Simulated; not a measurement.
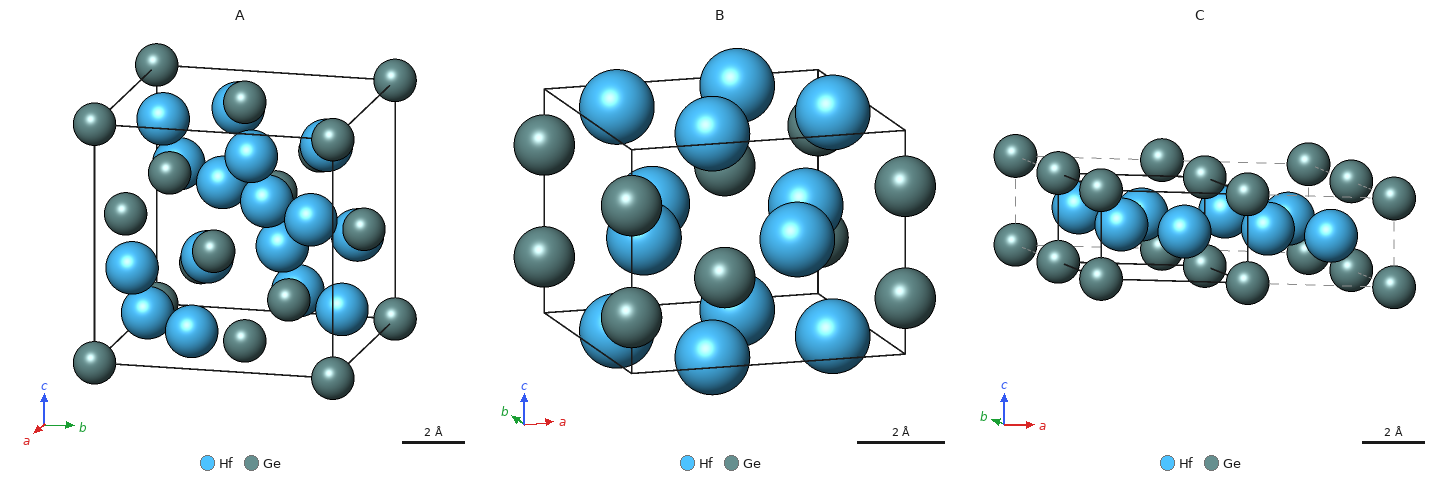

Three structures of Hf2Ge, each relaxed to rest (conventional cells in solid outline, small ones repeated, each panel with its own scale). Method: DFT PBE, scalar-relativistic, plane waves, PAW, without spin polarisation.

> Name the structure in each panel.

A: cubic Laves phase (C15, MgCu₂ type), Fd-3m; B: 12 atoms a cell on a body-centred tetragonal lattice, I4/mcm; C: AlB₂ type, P6/mmm.

> Which of these is lowest in energy, and how far above it do the others lie?

B, then C (+900 meV/atom) and A (+1064 meV/atom), energies at zero smearing.

> Collect the results in a table.

| panel | structure | E − E(lowest) (meV/atom) | volume (Å³/atom) | gap (eV) |
| --- | --- | --- | --- | --- |
| B | I4/mcm | 0 | 19.5 | metal |
| C | P6/mmm | 900 | 20.0 | metal |
| A | Fd-3m | 1064 | 21.7 | metal |

Some of these may be structure types tried for this composition rather than known phases, and the most stable form need not be among them. Gaps are taken on the k-mesh, the band path or extra points of each run.

Run times: 3 timed runs behind this (PBE cell relaxation; inputs of 3 to 6 atoms) needed 79 s to 6.2 min of wall time each, on one thread of Arm Neoverse V2. The hosts were shared, so the times are rough. The program was a development build.
